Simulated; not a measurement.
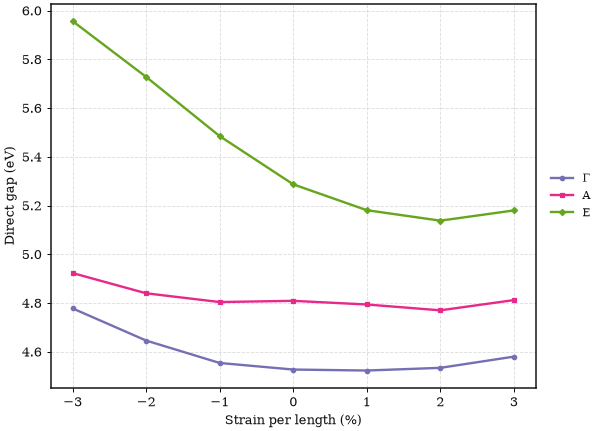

Direct gap at each named k point. The names follow the standardised cell of this lattice; in reduced coordinates of the cell that was run, A is (−0.5, 0, 0.5) and E is (−0.5, 0.5, 0.5).

System: monoclinic ZrO₂, space group P2_1/c (No. 14), 12 atoms in the cell, relaxed with r2SCAN; unstrained, a = 5.15 Å, b = 5.23 Å, c = 5.33 Å, α = 90.00°, β = 99.41°, γ = 90.00°. All lengths are scaled by the strain listed, and the atoms are relaxed again with r2SCAN. Points keep the names and reduced coordinates of the unstrained primitive cell. Level of theory: r2SCAN, built-in PAW set, no spin polarisation, no spin-orbit coupling, 6×6×6 k mesh, 500 eV cutoff, fixed occupations.

How does each gap move from −3 % to +3 %?

Answer. Γ goes from 4.78 through a minimum of 4.52 eV near +1 % to 4.58 eV, A goes from 4.92 through a minimum of 4.77 eV near +2 % to 4.81 eV and E goes from 5.96 through a minimum of 5.14 eV near +2 % to 5.18 eV.

The values:
| strain | Γ (eV) | A (eV) | E (eV) |
| --- | --- | --- | --- |
| −3 % | 4.78 | 4.92 | 5.96 |
| −2 % | 4.65 | 4.84 | 5.73 |
| −1 % | 4.55 | 4.80 | 5.49 |
| 0 % | 4.53 | 4.81 | 5.29 |
| +1 % | 4.52 | 4.79 | 5.18 |
| +2 % | 4.53 | 4.77 | 5.14 |
| +3 % | 4.58 | 4.81 | 5.18 |

The smallest gap over all k points computed is 4.56, 4.38, 4.21, 4.16, 4.15, 4.18 and 4.31 eV in turn; it lies up to 0.37 eV under the lowest value plotted. The PAW data sets were made with another functional. LDA, GGA and most meta-GGA functionals understate gaps. B is left out: the lowest level there has a kink along the series, as when two levels cross.

Cost: 7 timed runs behind this (r2SCAN single point; inputs of 12 atoms) needed 4.1 to 7.9 s of wall time each (median 6.7 s), on one NVIDIA H100 GPU, with 2 threads of AMD EPYC 7R13 (Zen 3). The hosts were shared with other jobs. The program was a development build.
